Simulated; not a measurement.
## BN: geometry relaxation (part 2 of 2)

BN (P6₃/mmc, 4 atoms in the cell); DFT PBE, scalar-relativistic, plane waves, PAW, no spin polarisation; cutoff 420 eV, 12×12×4 k-mesh, Gaussian smearing of 0.02 eV. The structure derives from a Materials Project entry. It belongs to a series of runs on one base structure; here: relaxed at 4 GPa.

Geometry of the input (Å; fractional positions):
```
2.4436  0.0000  0.0000
-1.2218  2.1162  0.0000
0.0000  0.0000  7.0726
B  0.3333  0.6667  0.2500
B  0.6667  0.3333  0.7500
N  0.3333  0.6667  0.7500
N  0.6667  0.3333  0.2500
```

Output, continued
```
SCF iter   1: F=—  HF=-1084.788831 eV  |F-HF|=—  |Δ(HF+E_count)|=         —  Δρ=1.11e-4  dr2=5.57e-6  ethr=4.84e-8  ⟨swp⟩=2.2  Hψ=5125  notcnv=0
preconditioner: auto → none  [insulator: Δε(μ)=4.225 eV  Ē_g=15.897 eV  σ=0.020 eV  W_gap=1.00  n_scr=4 (ndim 8)  ℏωp=25.1 eV  f_vac=0.013  D(μ)=0.00/eV (n_scr^D=0)  ε∞_Penn≈3.5]
SCF iter   2: F=—  HF=-1084.788824 eV  |F-HF|=—  |Δ(HF+E_count)|=   7.15e-6  Δρ=5.97e-5  dr2=8.10e-7  ethr=3.48e-8  ⟨swp⟩=2.0  Hψ=1032  notcnv=0
SCF iter   3: F=—  HF=-1084.788824 eV  |F-HF|=—  |Δ(HF+E_count)|=   1.48e-7  Δρ=2.21e-5  dr2=1.46e-7  ethr=5.06e-9  ⟨swp⟩=2.6  Hψ=1186  notcnv=0
SCF iter   4: F=-1084.788824 eV  HF=-1084.788824 eV  |F-HF|=4.06e-9  |Δ(HF+E_count)|=   7.72e-8  Δρ=4.53e-6  dr2=3.22e-9  ethr=1.11e-10  ⟨swp⟩=5.7  Hψ=4031  notcnv=0
SCF 7 converged in 4 iterations: F = -1084.788824 eV  dr2 = 3.22e-9
relax step   7: F+E_penalty+E_count = -1084.78882413 eV  Δ(F+E_penalty+E_count) = -6.854e-4 eV  max|allowed force component| = 8.708e-16 eV/Å  Δτ_max = 0.0000 Å  P = +4.026 GPa  Ω = 35.126 Å³  energy of the carried Pulay correction = +1.417e-3 eV  (4 SCF iters, dr2 threshold 1.77e-8 eV, accepted)
iter 1 solved again at ethr=1.23e-7 eV; its pass at ethr=3.10e-3 eV (dr2=1.97e-5 eV) is discarded
SCF iter   1: F=—  HF=-1084.787498 eV  |F-HF|=—  |Δ(HF+E_count)|=         —  Δρ=7.51e-5  dr2=2.47e-7  ethr=1.23e-7  ⟨swp⟩=3.1  Hψ=6043  notcnv=0
preconditioner: auto → none  [insulator: Δε(μ)=4.226 eV  Ē_g=15.897 eV  σ=0.020 eV  W_gap=1.00  n_scr=4 (ndim 8)  ℏωp=25.1 eV  f_vac=0.012  D(μ)=0.00/eV (n_scr^D=0)  ε∞_Penn≈3.5]
SCF iter   2: F=—  HF=-1084.787494 eV  |F-HF|=—  |Δ(HF+E_count)|=   3.91e-6  Δρ=3.72e-5  dr2=6.12e-8  ethr=1.55e-9  ⟨swp⟩=2.0  Hψ=1093  notcnv=0
SCF iter   3: F=—  HF=-1084.787494 eV  |F-HF|=—  |Δ(HF+E_count)|=   4.33e-7  Δρ=1.16e-5  dr2=1.98e-8  ethr=3.83e-10  ⟨swp⟩=2.0  Hψ=1136  notcnv=0
SCF iter   4: F=—  HF=-1084.787494 eV  |F-HF|=—  |Δ(HF+E_count)|=   2.28e-8  Δρ=1.37e-6  dr2=2.08e-10  ethr=1.24e-10  ⟨swp⟩=2.0  Hψ=1136  notcnv=0
SCF iter   5: F=-1084.787494 eV  HF=-1084.787494 eV  |F-HF|=1.36e-12  |Δ(HF+E_count)|=  6.09e-10  Δρ=1.60e-7  dr2=3.55e-12  ethr=1.00e-12  ⟨swp⟩=6.0  Hψ=2960  notcnv=0
SCF 8 converged in 5 iterations: F = -1084.787494 eV  dr2 = 3.55e-12
relax step   8: F+E_penalty+E_count = -1084.78749437 eV  Δ(F+E_penalty+E_count) = +1.330e-3 eV  max|allowed force component| = 8.905e-16 eV/Å  Δτ_max = 0.0000 Å  P = +3.975 GPa  Ω = 35.126 Å³  stress off target by 7.36e-2 GPa  SCF on the basis re-selected at this cell (its energy is not comparable with the rows above)  (5 SCF iters)
```

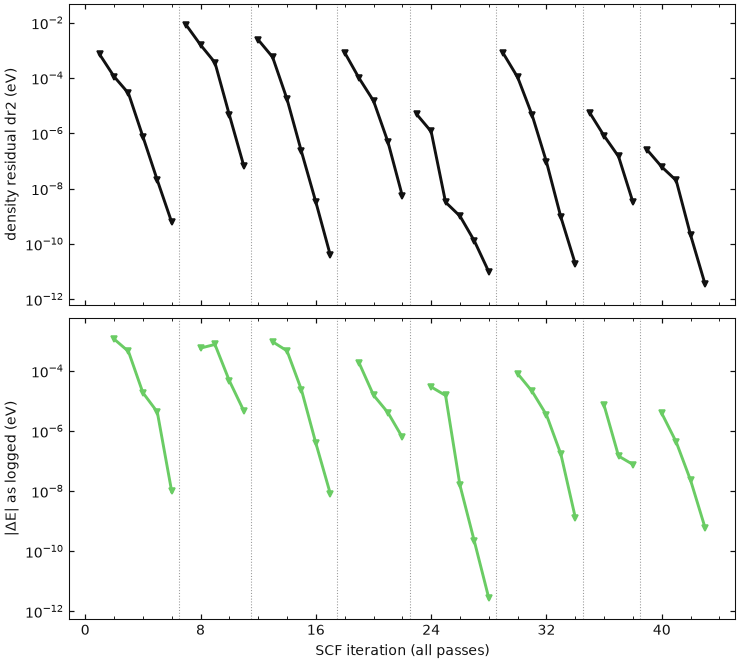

Fig. 1: Convergence of the self-consistent field: density residual dr2 and size of the energy change against the SCF iteration. The dotted lines part the SCF passes of the relaxation: geometry steps, rejected trials and re-solves on a re-selected basis. The 8 passes take 4 to 6 iterations each, 43 in all.

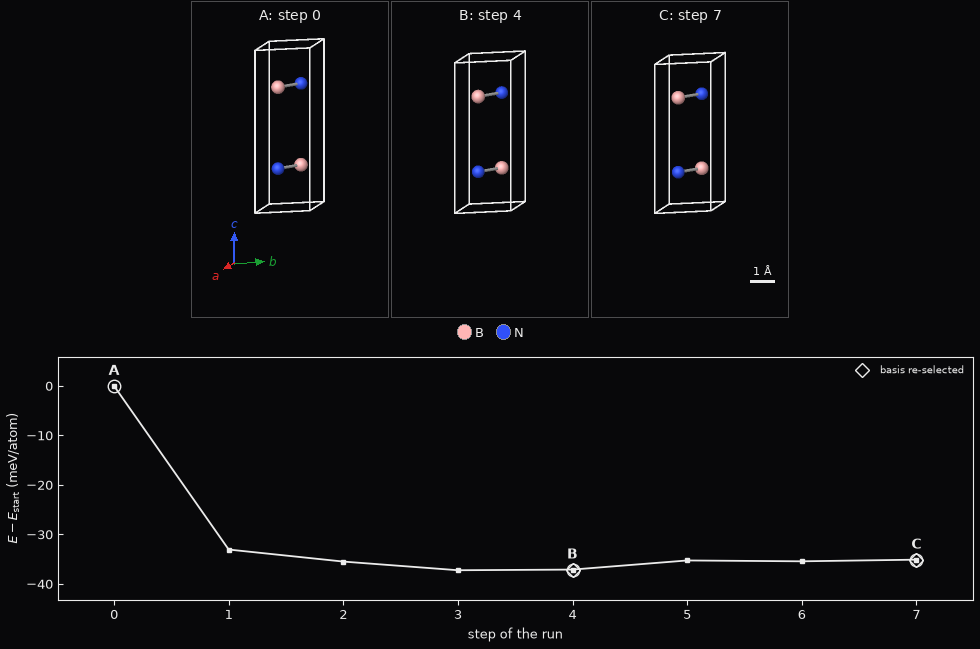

Fig. 2: Frames of the relaxation (ball-and-stick view of the cell of the calculation, seen slightly off an axis) above the curves, on which the letters mark them (the first geometry is step 0 here and step 1 in the log).

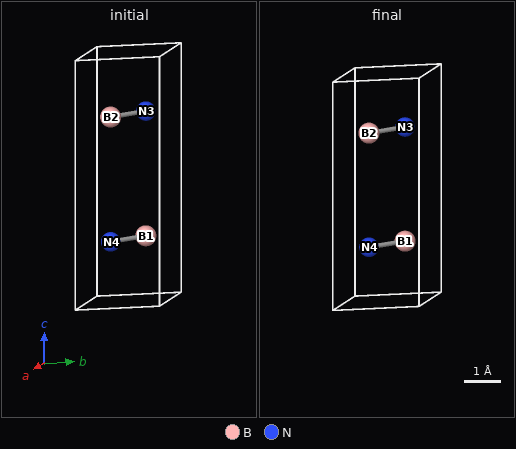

Fig. 3: Before (left) and after (right) the relaxation, at one scale (ball-and-stick view of the cell of the calculation, seen slightly off an axis). The atoms keep their places relative to the cell (all moves are under 0.005 Å). Cell: a = b 2.444 → 2.503 Å (+2.4 %), c 7.073 → 6.472 Å (−8.5 %). Volume −4.0 %. Among the contacts that change: B1–N4 1.411 → 1.445 Å. The space group stays P6_3/mmc (No. 194). The energy falls by 35.4 meV per atom in 5 geometry steps. All forces vanish by symmetry, so only the cell relaxes. Pressure: 21.28 GPa at the start and 3.97 GPa at the end. 1 further SCF at an unchanged geometry re-selected the plane-wave basis for the new cell. The energy change given includes the shifts at the re-selections in mid-walk, which come without any move. A last SCF at the same geometry on a re-selected plane-wave basis shifts the energy by +0.3 meV per atom. (Atoms are counted from 1 in the order of the input.)

```
basis re-selected at this cell: Δ(F+E_penalty+E_count) = +1.330e-3 eV, ΔP = -0.052 GPa vs the last step (what re-selecting the basis moved, of the pressure what is left beyond the Pulay correction that the steps carried, after the strain that the cell walked since its last selection, with what the two solves' SCF thresholds leave and, on support functions, any second-order correction that the steps lacked; it is no measure of the basis error at this ecutwfc). This SCF's stress stands 7.36e-2 GPa from its target on what of the cell is left free (relax.cell.stress_tol is 8.00e-2 GPa) and its largest allowed force component is 8.90e-16 eV/Å (relax.f_tol is 8.00e-3 eV/Å): within both
SCF converged after 5 iterations
Free energy (F): -1084.787494 eV
Harris-Foulkes:  -1084.787494 eV  (|F-HF|=1.36e-12)
Internal energy: -1084.787494 eV  (E = F + TS)
E sigma→0 (E₀):  -1084.787494 eV
Fermi energy:    7.159854 eV
--- Per-component energies (eV) ---
  E_band       = -33.509759
  E_kinetic    = 367.148676
  E_local      = -667.945825  (includes V_loc(G=0)·N_el)
  E_nonlocal   = 115.697344
  E_hartree    = 213.138986
  E_xc         = -184.537648
  E_vxc        = -228.969869  (∫ρ·V_xc dr)
  E_paw        = -413.664742  (= ΣΔE_a)
  E_vpaw       = -45.718243  (= ΣTr[D̂ρ^β])
  E_aug_tail   = 0.000203  (compensation charges beyond the density's cutoff)
  E_ewald      = -514.624488
  E_smearing   = -0.000000  (= −TS)
  E_closure    = 0.000000  (closes the sum)
  Σ components = -1084.787494   (vs F -1084.787494, Δ=0.00e0)
--- Forces (eV/Å), atoms counted from 1 ---
  atom   1  B      0.00000000    -0.00000000     0.00000000
  atom   2  B      0.00000000     0.00000000    -0.00000000
  atom   3  N     -0.00000000    -0.00000000     0.00000000
  atom   4  N     -0.00000000     0.00000000    -0.00000000
  max |Σ_I F_I| component: 5.55e-17 eV/Å
--- Stress (GPa, compression-positive) ---
        3.998841       0.000000      -0.000000
       -0.000000       3.998841       0.000000
       -0.000000       0.000000       3.926370
  P = ⅓ Tr σ = 3.9747 GPa (39.747 kbar)
--- Band table (eV; the first three rows and the last of 57) ---
  k-point 0: bands = ["-12.8071", "-12.4504", "-1.3104", "1.0888", "3.6932", "3.6932", "3.7401", "3.7401", "10.4556", "15.6405", "16.5921", "16.5921"]
  k-point 1: bands = ["-12.7580", "-12.5060", "-1.0202", "0.6492", "3.7004", "3.7004", "3.7340", "3.7340", "11.2081", "14.7748", "16.6139", "16.6139"]
  k-point 2: bands = ["-12.6353", "-12.6353", "-0.2540", "-0.2540", "3.7176", "3.7176", "3.7176", "3.7176", "12.9594", "12.9594", "16.6670", "16.6670"]
  k-point 56: bands = ["-8.9575", "-8.9575", "-2.8725", "-2.8725", "-2.1283", "-2.1283", "5.0214", "5.0214", "9.6626", "9.6626", "17.0376", "17.0376"]
--- Relaxed structure (6 steps of the walk, 6 accepted, 2 SCFs on fresh bases) ---
  F+E_penalty+E_count = -1084.78749437 eV   max|allowed force component| = 8.905e-16 eV/Å   (the final SCF, on the basis selected at the relaxed cell)
  cell:  # Å, volume = 35.1257 Å³
    - [2.5033226907531065, -2.2935548479087095e-33, 0.0]
    - [-1.2516613453765533, 2.1679410440622062, -2.366524635173563e-18]
    - [0.0, -7.909066622249945e-18, 6.47233625980823]
  atoms:
    - { symbol: B, position: [0.3333333333333333, 0.6666666666666666, 0.24999999999999994] }
    - { symbol: B, position: [0.6666666666666665, 0.3333333333333333, 0.7499999999999997] }
    - { symbol: N, position: [0.3333333333333333, 0.6666666666666666, 0.7499999999999997] }
    - { symbol: N, position: [0.6666666666666665, 0.3333333333333333, 0.24999999999999994] }
```

Trajectory as extended XYZ (Å, eV, eV/Å), 8 frames, from step=1 to step=8
```
4
Lattice="2.4436 0.0000 0.0000 -1.2218 2.1162 0.0000 0.0000 0.0000 7.0726" Properties=species:S:1:pos:R:3:forces:R:3 step=1 energy=-1084.64714 pressure_GPa=21.28
B     0.0000    1.4108    1.7681    0.0000   0.0000   0.0000
B     1.2218    0.7054    5.3044    0.0000   0.0000   0.0000
N     0.0000    1.4108    5.3044    0.0000   0.0000   0.0000
N     1.2218    0.7054    1.7681    0.0000   0.0000   0.0000
4
Lattice="2.4803 0.0000 0.0000 -1.2402 2.1480 0.0000 0.0000 0.0000 6.7278" Properties=species:S:1:pos:R:3:forces:R:3 step=2 energy=-1084.77931 pressure_GPa=10.41
B     0.0000    1.4320    1.6819    0.0000   0.0000   0.0000
B     1.2402    0.7160    5.0458    0.0000   0.0000   0.0000
N     0.0000    1.4320    5.0458    0.0000   0.0000   0.0000
N     1.2402    0.7160    1.6819    0.0000   0.0000   0.0000
4
Lattice="2.5012 0.0000 0.0000 -1.2506 2.1661 0.0000 0.0000 0.0000 6.4885" Properties=species:S:1:pos:R:3:forces:R:3 step=3 energy=-1084.78904 pressure_GPa=4.66
B     0.0000    1.4441    1.6221    0.0000   0.0000   0.0000
B     1.2506    0.7220    4.8664    0.0000   0.0000   0.0000
N     0.0000    1.4441    4.8664    0.0000   0.0000   0.0000
N     1.2506    0.7220    1.6221    0.0000   0.0000   0.0000
4
Lattice="2.5028 0.0000 0.0000 -1.2514 2.1675 0.0000 0.0000 0.0000 6.5388" Properties=species:S:1:pos:R:3:forces:R:3 step=4 energy=-1084.79604 pressure_GPa=4.00
B     0.0000    1.4450    1.6347    0.0000   0.0000   0.0000
B     1.2514    0.7225    4.9041    0.0000   0.0000   0.0000
N     0.0000    1.4450    4.9041    0.0000   0.0000   0.0000
N     1.2514    0.7225    1.6347    0.0000   0.0000   0.0000
4
Lattice="2.5028 0.0000 0.0000 -1.2514 2.1675 0.0000 0.0000 0.0000 6.5388" Properties=species:S:1:pos:R:3:forces:R:3 step=5 energy=-1084.79551 pressure_GPa=3.95
B     0.0000    1.4450    1.6347    0.0000   0.0000   0.0000
B     1.2514    0.7225    4.9041    0.0000   0.0000   0.0000
N     0.0000    1.4450    4.9041    0.0000   0.0000   0.0000
N     1.2514    0.7225    1.6347    0.0000   0.0000   0.0000
4
Lattice="2.5034 0.0000 0.0000 -1.2517 2.1680 0.0000 0.0000 0.0000 6.4660" Properties=species:S:1:pos:R:3:forces:R:3 step=6 energy=-1084.78814 pressure_GPa=4.03
B     0.0000    1.4453    1.6165    0.0000   0.0000   0.0000
B     1.2517    0.7227    4.8495    0.0000   0.0000   0.0000
N     0.0000    1.4453    4.8495    0.0000   0.0000   0.0000
N     1.2517    0.7227    1.6165    0.0000   0.0000   0.0000
4
Lattice="2.5033 0.0000 0.0000 -1.2517 2.1679 0.0000 0.0000 0.0000 6.4723" Properties=species:S:1:pos:R:3:forces:R:3 step=7 energy=-1084.78882 pressure_GPa=4.03
B     0.0000    1.4453    1.6181    0.0000   0.0000   0.0000
B     1.2517    0.7226    4.8543    0.0000   0.0000   0.0000
N     0.0000    1.4453    4.8543    0.0000   0.0000   0.0000
N     1.2517    0.7226    1.6181    0.0000   0.0000   0.0000
4
Lattice="2.5033 0.0000 0.0000 -1.2517 2.1679 0.0000 0.0000 0.0000 6.4723" Properties=species:S:1:pos:R:3:forces:R:3 step=8 energy=-1084.78749 pressure_GPa=3.97
B     0.0000    1.4453    1.6181    0.0000   0.0000   0.0000
B     1.2517    0.7226    4.8543    0.0000   0.0000   0.0000
N     0.0000    1.4453    4.8543    0.0000   0.0000   0.0000
N     1.2517    0.7226    1.6181    0.0000   0.0000   0.0000
```

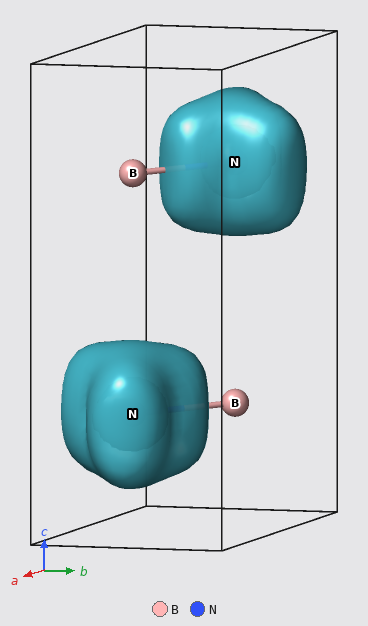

Fig. 4: Isosurface of the electron localisation function at 0.7 (cyan), seen at an oblique angle. Only the valence region is drawn (cores and ρ < 0.01 e/Å³ removed). Sticks mark near contacts. The outline is the cell set on symmetry axes. Values along some short contacts: B–N (1.45 Å): the ELF peaks at about 0.95 between the atoms (a shared but strongly polarised pair). The fields are those of the smooth PAW valence density.

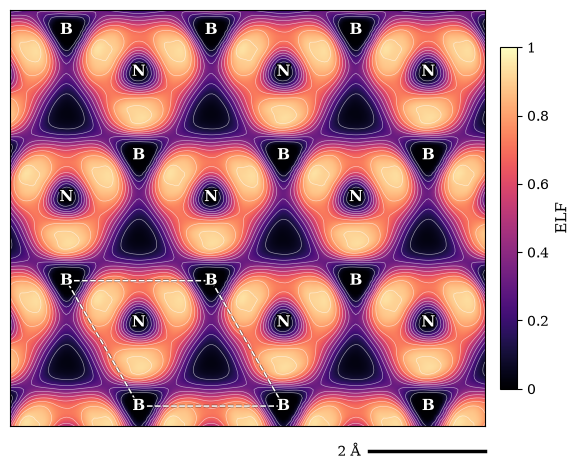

Fig. 5: ELF on the (001) plane of the conventional cell. B–N (1.45 Å): the ELF peaks at about 0.95 between the atoms (a shared but strongly polarised pair).

Key numbers

| quantity | value |
| --- | --- |
| outcome | converged |
| space group (tolerance 0.01 Å) | P6₃/mmc (194) |
| electrons treated | 16 |
| free energy | −1084.7875 eV |
| Fermi energy | 7.160 eV |
| gap on the k-point mesh | 4.23 eV |
| pressure | 3.97 GPa |
| final volume | 35.13 Å³ |
| largest force (length of the vector) at the end | under 0.001 eV/Å |
| final cell | a = 2.503 Å, b = 2.503 Å, c = 6.472 Å, α = 90.00°, β = 90.00°, γ = 120.00° |
| wall time | 5.6 s |
| peak memory | 0.39 GiB |

Hardware used: one thread of AMD EPYC 9R45 (Zen 5). The host was shared, and the program was a development build.
